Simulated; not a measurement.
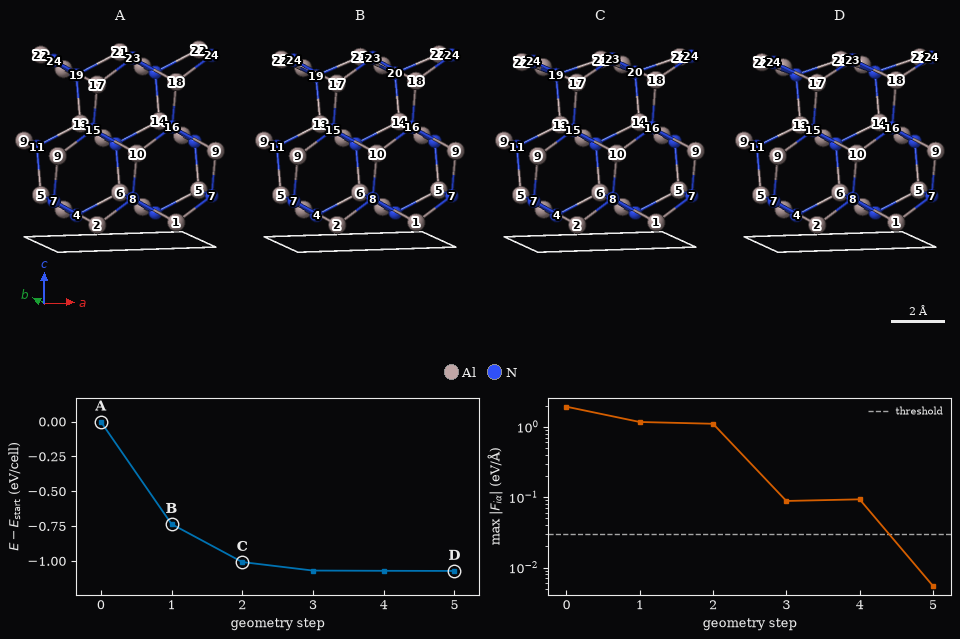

Frames of a constrained relaxation of a slab of composition AlN (cut from the P6_3mc phase), marked on the history of the run. The picture is a ball-and-stick view of the cell of the calculation, outlined in the plane, without the vacuum (origin shifted), seen slightly off an axis.

Case: clean slab, lower planes held. The slab is the (1 0 0) face of AlN. 12 atoms are held fixed.

Method: DFT PBE, scalar-relativistic, plane waves, PAW. (plane-wave cutoff 420 eV; k-point mesh 3 × 3 × 1; occupations gaussian; smearing width 0.05 eV; no spin polarisation; dipole correction; atoms relaxed in a fixed cell; force threshold 0.03 eV/Å; at most 70 steps)

Describe the path.

The energy falls by 1.071 eV per cell of the calculation in 5 geometry steps. Largest force component left free by the constraints: 1.9 eV/Å at the start, 0.0055 eV/Å at the end. The largest moves, 0.31 Å, are those of Al atoms. By element the largest moves are Al 0.31 Å, N 0.08 Å. The cell doesn't change. Near-neighbour distances that change, for instance: Al–N 1.915 → 1.773 Å, Al–N 1.902 → 1.984 Å, Al–N 1.902 → 1.840 Å, Al–N 1.902 → 1.881 Å. Bond angles that change, for instance: Al–N–Al 110.7° → 100.7°, N–Al–N 108.2° → 116.5°, Al–N–Al 110.7° → 116.6°. From step 0 to 1: Al atoms move most (0.19 Å), energy −0.735 eV per cell of the calculation. From step 1 to 2: Al atoms move most (0.12 Å), energy −0.273 eV per cell of the calculation. From step 2 to 5: N atoms move most (0.05 Å), energy −63.9 meV per cell of the calculation.

```csv
step,"E − E(0), meV/atom","largest force component, eV/Å"
0,0.00,1.9299
1,-30.61,1.1707
2,-41.96,1.1042
3,-44.51,0.0883
4,-44.59,0.0931
5,-44.62,0.0055
```

Run time: a run of the PBE relaxation behind this (24 atoms in its input) took 93 s of wall time on 2 threads of Arm Neoverse V1, with a peak memory of 0.91 GiB. Launch command: `dft run input.yaml --threads 2 --pin off --max-ram 6144MiB --backend cpu --events-out ev --progress --plain --runs-dir out`. The host was shared, so the time is rough. The program was a development build.
